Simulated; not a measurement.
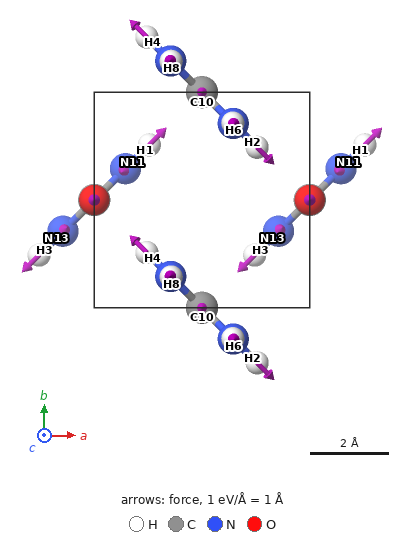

Starting geometry of a crystal of H4CN2O (set up in P-42_1m) with the computed forces as purple arrows. Style: ball-and-stick. Shown: the cell of the calculation, along the c axis.

These are results of DFT, PBE, plane-wave PAW, default files, scalar-relativistic, not measurements. (plane-wave cutoff 420 eV; k-point mesh 4 × 4 × 5; occupations fermi dirac; smearing width 0.02 eV; no spin polarisation; atoms relaxed in a fixed cell; force threshold 0.02 eV/Å; at most 60 steps)

Is this structure relaxed? If not, where do the atoms go?

It isn't relaxed: the largest force vector, on H atoms, is 0.86 eV/Å. The final displacements follow the starting forces only in part (cosine between the two patterns 0.77). Over 4 geometry steps the energy falls by 5.0 meV per atom. Largest force component: 0.86 eV/Å at the start, 0.016 eV/Å at the end. The largest moves, 0.031 Å, are those of H atoms. By element the largest moves are H 0.031 Å, O 0.024 Å, N 0.012 Å, C 0.009 Å. The cell stays as it was. Among the contacts that change: H–N 1.004 → 1.021 Å, C–O 1.258 → 1.273 Å, C–N 1.341 → 1.349 Å. The space group stays P-42_1m (No. 113).

Time and hardware: the run behind this (16 atoms in its input) needed 35 s of wall time on one thread (processor not recorded). The command was `dft run input.yaml --threads 1 --pin off --max-ram 2560MiB --backend cpu --events-out ev --progress --plain --runs-dir out`. The program was a development build.
